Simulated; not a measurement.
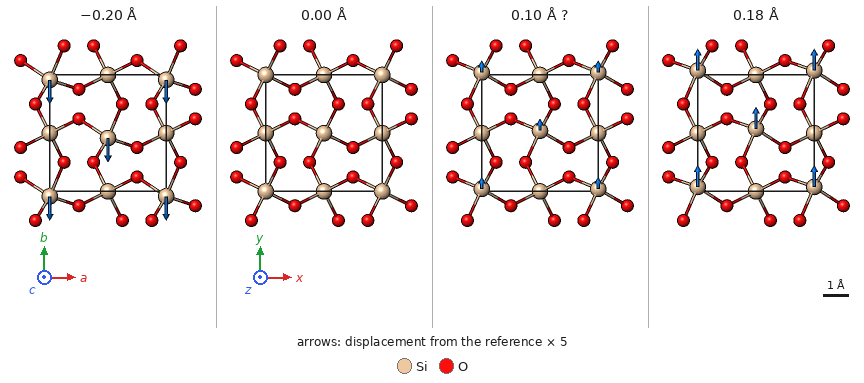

Crystalline SiO₂ (I-42d): a Si atom (one in each cell of 6 atoms) is moved along Cartesian [0 1 0], all else fixed. Style: ball-and-stick. Shown: the conventional cell (2 times the calculation's cell), along the c axis. Blue arrows: displacements from the reference. Lengths and directions refer to the drawn axes.

Theory: DFT LDA, scalar-relativistic, plane waves, PAW. Set-up: plane-wave cutoff 420 eV; k-point mesh 8 × 8 × 8; occupations gaussian; smearing width 0.05 eV; no spin polarisation. Energies (free energies at the smearing named) are counted from the cell as listed in its source, which wasn't relaxed.

| displacement (Å) | ΔE (meV/cell) |
| --- | --- |
| −0.20 | 859 |
| −0.12 | 308 |
| −0.04 | 34 |
| 0.00 | 0 |
| 0.06 | 77 |
| 0.08 | 137 |
| 0.10 | ? |
| 0.14 | 420 |
| 0.16 | 549 |
| 0.18 | 695 |

### Estimate the missing energy from the other rows, and compare with the calculation.

A straight line between the two neighbours gives 231 meV/cell. A cubic through the four nearest rows (0.06, 0.08, 0.14, 0.16) gives, with Lagrange weights, (−0.3000)(77) + (1.0000)(137) + (0.5000)(420) + (−0.2000)(549) = 214 meV/cell. The calculation gives 214 meV/cell, so the cubic is right to the digits shown and the straight line 17 meV/cell too high, as the curve bends upwards here.

The whole profile:

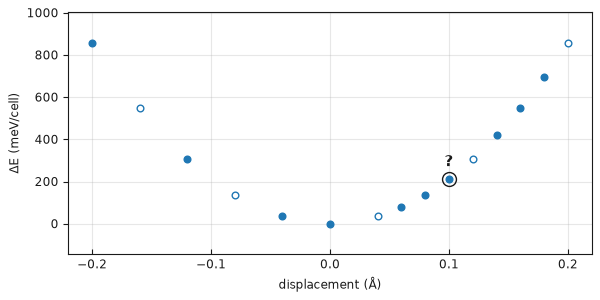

Cost: 10 of the runs behind this (LDA single point; inputs of 6 atoms) took 3.3 to 13 s of wall time each (median 12 s), on 2 threads of Intel Xeon 6975P-C (Granite Rapids). Launch command: `dft run input.yaml --threads 2 --pin off --max-ram 5120MiB --backend cpu --events-out ev --progress --plain --runs-dir out`. The hosts were shared, and the program was a development build.
